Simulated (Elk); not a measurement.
## Single-point calculation of TlBr

- system: TlBr (Fm-3m, 2 atoms in the cell)
- method: DFT, LDA (Perdew-Wang), all-electron APW+lo, Dirac cores, scalar-relativistic bands; ground state, no spin polarisation (Elk 11.2.3 (patched build))

The structure derives from a Materials Project entry.

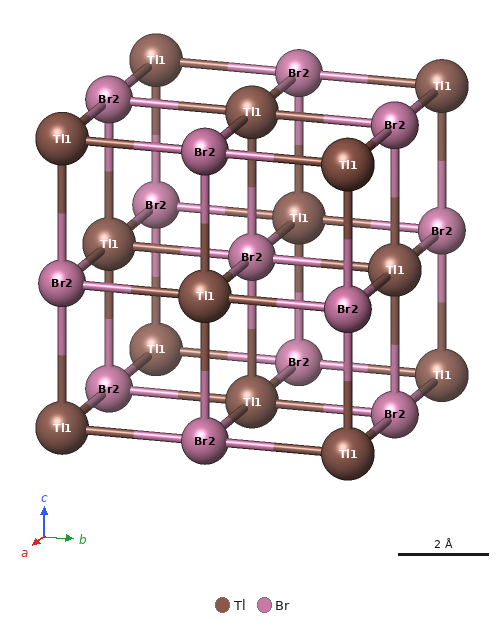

**Figure 1.** The structure (ball-and-stick view of the cell 4 times as large as that of the calculation, set on its symmetry axes, seen slightly off an axis; atoms are numbered from 1 in the order of the input).

### The input (elk.in)
```
tasks
  0

xctype
  3

rgkmax
  7.5

gmaxvr
  14.0

lmaxapw
  9

lmaxo
  7

lmaxi
  2

nrmtscf
  1.5

lradstp
  4

nempty
  5

epspot
  1e-06

epsengy
  0.0001

maxscl
  150

swidth
  0.001

sppath
  './'

avec
  0.00000000000 6.31554363008 6.31554363008
  6.31554363008 0.00000000000 6.31554363008
  6.31554363008 6.31554363008 0.00000000000

atoms
  2
  'Tl.in'
  1
  0.000000000000 0.000000000000 0.000000000000   0.000 0.000 0.000
  'Br.in'
  1
  0.500000000000 0.500000000000 0.500000000000   0.000 0.000 0.000

ngridk
  6 6 6
```

Run on 1 thread of Arm Neoverse V1, 112 GiB of memory available, shared host.

Launched with:
```bash
OMP_NUM_THREADS=1 elk
```

### Standard output
```
┌─────────────────────────────────┐
│ Elk code version 11.2.3 started │
└─────────────────────────────────┘

┌──────────────────┐
│ Current task : 0 │
└──────────────────┘

┌──────────────────┐
│ Elk code stopped │
└──────────────────┘
```

### INFO.OUT (set-up, first and last loops)
```
┌─────────────────────────┐
│ Elk code version 11.2.3 │
└─────────────────────────┘

All units are atomic (Hartree, Bohr, etc.)

┌─────────────────────────────────────────────────┐
│ Ground-state run starting from atomic densities │
└─────────────────────────────────────────────────┘

Lattice vectors :
   0.000000000       6.315543630       6.315543630
   6.315543630       0.000000000       6.315543630
   6.315543630       6.315543630       0.000000000

Reciprocal lattice vectors :
 -0.4974381997      0.4974381997      0.4974381997
  0.4974381997     -0.4974381997      0.4974381997
  0.4974381997      0.4974381997     -0.4974381997

Unit cell volume      :    503.8047002
Brillouin zone volume :   0.4923539088

Muffin-tin inner radius fraction :   0.1000000000E-01

Nuclei treated as point charges

Species : 1 (Tl)
 parameters loaded from : Tl.in
 name : thallium
 nuclear charge    :   -81.00000000
 electronic charge :    81.00000000
 atomic mass :    372567.9643
 muffin-tin radius :    2.800000000
 number of radial points in muffin-tin :   1049
 inner part over the whole radius :   0.9388339057E-02
 number on inner part of muffin-tin    :    757
 approximate nuclear radius :   0.1043008296E-03
 number of mesh points to nuclear radius :    411
 atomic positions (lattice), magnetic fields (Cartesian) :
  1 :   0.00000000  0.00000000  0.00000000    0.00000000  0.00000000  0.00000000

Species : 2 (Br)
 parameters loaded from : Br.in
 name : bromine
 nuclear charge    :   -35.00000000
 electronic charge :    35.00000000
 atomic mass :    145656.0816
 muffin-tin radius :    2.400000000
 number of radial points in muffin-tin :    749
 inner part over the whole radius :   0.9348123233E-02
 number on inner part of muffin-tin    :    533
 approximate nuclear radius :   0.7858070945E-04
 number of mesh points to nuclear radius :    272
 atomic positions (lattice), magnetic fields (Cartesian) :
  1 :   0.50000000  0.50000000  0.50000000    0.00000000  0.00000000  0.00000000

Total number of atoms per unit cell :    2
Total muffin-tin volume :    149.8581584
 ratio of muffin-tin to unit cell volume :   0.2974528787

Spin treatment :
 spin-unpolarised

Number of Bravais lattice symmetries :   48
Number of crystal symmetries         :   48
Crystal has inversion symmetry
Real symmetric eigensolver will be used

k-point grid :      6     6     6
k-point offset :    0.000000000       0.000000000       0.000000000
k-point set is reduced with full crystal symmetry group
Total number of k-points :       16

Muffin-tin radius times maximum |G+k| :    7.500000000
 using average radius
Maximum |G+k| for APW functions       :    2.884615385
Maximum (1/2)|G+k|²                   :    4.160502959
Maximum |G| for potential and density :    14.00000000
Constant for pseudocharge density :   10
 order of it for each species :   17  17
 order of it for pair densities of each species (exact exchange by exxq0 0: 18) :   13   9
Radial integration step length :    4

G-vector grid sizes :     40    40    40
Number of G-vectors :    23409

Maximum angular momentum used for
 APW functions            :    9
 outer part of muffin-tin :    7
 inner part of muffin-tin :    2

Total nuclear charge    :   -116.0000000
Total core charge       :    80.00000000
Total valence charge    :    36.00000000
Total excess charge     :    0.000000000
Total electronic charge :    116.0000000

Effective Wigner radius, rₛ :    1.012135223

Number of empty states         :     10
Total number of valence states :     29
Total number of core states    :     80

Third-order local-orbitals added for an l without core states : T
Total number of local-orbitals :     37

Exchange-correlation functional :      3     0     0
 Perdew-Wang/Ceperley-Alder, Phys. Rev. B 45, 13244 (1992)
 gradient requirement :    0
 local density approximation (LDA)

Smearing type :    3
 Fermi-Dirac
Smearing width :   0.1000000000E-02
Effective electronic temperature (K) :    315.7750248

Mixing type :    3
 Broyden mixing, J. Phys. A: Math. Gen. 17, L317 (1984)

Kohn-Sham potential initialised from atomic data

┌──────────────────────────────┐
│ Self-consistent loop started │
└──────────────────────────────┘

┌─────────────────┐
│ Loop number : 1 │
└─────────────────┘

Energies :
 Fermi                       :    -0.52356903709880E-01
 sum of occupied eigenvalues :     -14051.530952349
 electron kinetic            :      26160.652591164
 core electron kinetic       :      25692.664941396
 Coulomb                     :     -48582.204269485
 Coulomb potential           :     -39598.593179758
 nuclear-nuclear             :     -1657.6768374935
 electron-nuclear            :     -54273.008148995
 Hartree                     :      7348.4807170040
 Madelung                    :     -28782.907679606
 xc potential                :     -613.59036375517
 exchange                    :     -448.04280275059
 correlation                 :     -11.682073350343
 electron entropic           :    -0.20733705209169E-11
 total energy                :     -22881.276554421

Charges :
 core                        :    80.00000000
 valence                     :    36.00000000
 interstitial                :    3.036516193
 muffin-tins (core leakage)
  species : 1 (Tl)
   atom 1                    :    79.29379640     (  0.3647525400E-04)
  species : 2 (Br)
   atom 1                    :    33.66968740     (  0.2240679008E-04)
 total in muffin-tins        :    112.9634838
 total calculated charge     :    115.9998153
 total charge                :    116.0000000
 error                       :   0.1847163274E-03

[... loops left out ...]

┌──────────────────┐
│ Loop number : 15 │
└──────────────────┘

Energies :
 Fermi                       :     0.52055200880413E-01
 sum of occupied eigenvalues :     -14043.815408086
 electron kinetic            :      26163.540659112
 core electron kinetic       :      25694.307508487
 Coulomb                     :     -48584.749360328
 Coulomb potential           :     -39597.183506721
 nuclear-nuclear             :     -1657.6768374935
 electron-nuclear            :     -54279.384723924
 Hartree                     :      7352.3122010897
 Madelung                    :     -28786.157606967
 xc potential                :     -610.17256047625
 exchange                    :     -448.08323274904
 correlation                 :     -11.680795632157
 electron entropic           :    -0.20733928844690E-11
 total energy                :     -22880.972729597

Charges :
 core                        :    80.00000000
 valence                     :    36.00000000
 interstitial                :    3.158105711
 muffin-tins (core leakage)
  species : 1 (Tl)
   atom 1                    :    79.40016187     (  0.3505211350E-04)
  species : 2 (Br)
   atom 1                    :    33.44173242     (  0.2229122162E-04)
 total in muffin-tins        :    112.8418943
 total calculated charge     :    115.9998213
 total charge                :    116.0000000
 error                       :   0.1786832171E-03

┌──────────────────────────────┐
│ Self-consistent loop stopped │
└──────────────────────────────┘

Wrote STATE.OUT
```

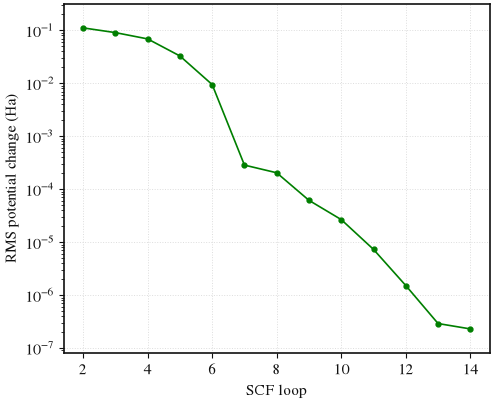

**Figure 2.** Convergence of the self-consistent field: RMS potential change against the SCF loop. The residual falls at every step.

### Results in brief

```json
{"quantity": "outcome", "value": "converged"}
{"quantity": "space group (tolerance 0.01 Å)", "value": "Fm-3m (225)"}
{"quantity": "total energy", "value": "−22880.972730 hartree"}
{"quantity": "Fermi energy", "value": "0.052055 hartree"}
{"quantity": "gap on the k-point mesh", "value": "1.96 eV"}
{"quantity": "wall time", "value": "11 s"}
{"quantity": "peak memory", "value": "0.08 GiB"}
```

### Remarks

Spin–orbit coupling is left out, which matters for Tl.
